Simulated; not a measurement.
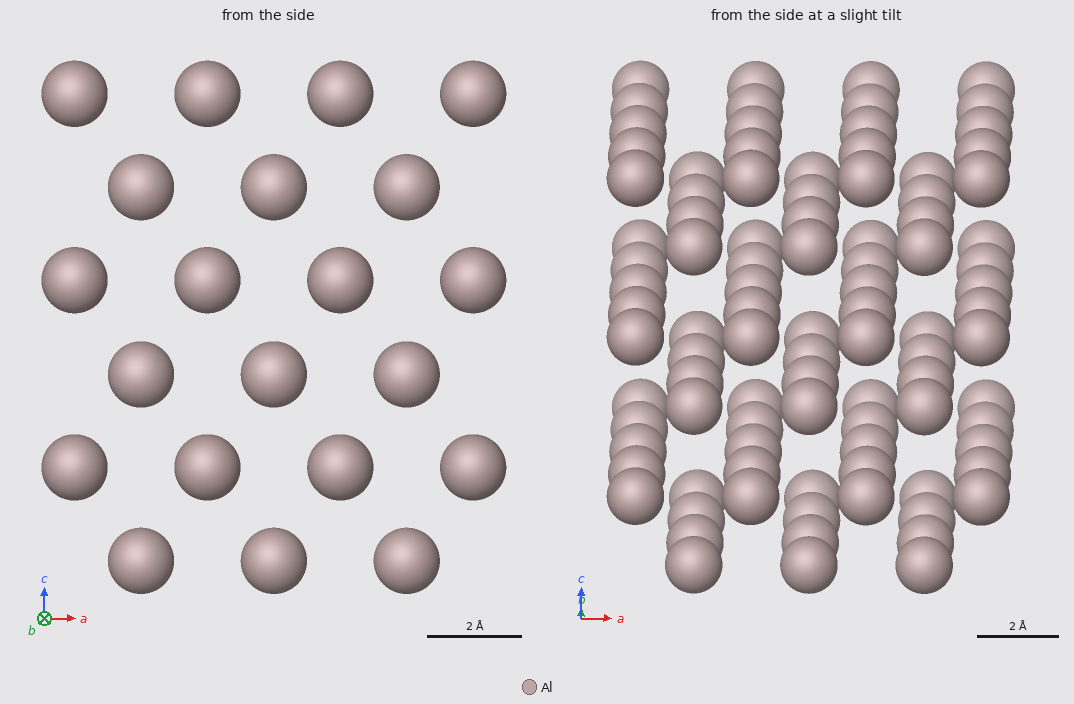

A spheres-only picture of a periodic slab, seen from the side and from the side at a slight tilt. The surface normal points up in side views; the vacuum is left out. 3×4 cells are drawn in the plane, with atoms at the edges repeated.

The cell holds 6 Al. The slab was cut from bulk Al (Fm-3m).

Q: What height do the atoms span?

A: About 10 Å from the lowest to the highest atom.

Q: What layers make up the slab, from top to bottom?

A: Six planes: Al / Al / Al / Al / Al / Al.

Q: What facet is shown?

A: (1 0 0).

The numbers come from DFT PBE, scalar-relativistic, plane waves, PAW, using E_cut = 420 eV, the zone sampled with 12×12×1 points, Gaussian smearing of 0.1 eV, no spin polarisation.

Q: Give the work function of each face.

A: 4.24 eV on both faces.

Its origin is a structure as deposited in the Crystallography Open Database, from which, or from its relaxed cell, a slab was cut. The atoms were relaxed in a fixed cell with DFT PBE, scalar-relativistic, plane waves, PAW.

The PBE relaxation behind this (6 atoms in its input) took 20 s (wall time) on one thread of Intel Xeon at 2.7 GHz, with a peak memory of 0.42 GiB. Command: `dft run input.yaml --threads 1 --pin off --max-ram 2560MiB --backend cpu --events-out ev --progress --plain --runs-dir out`. The host was shared, so the time is rough. The program was a development build.
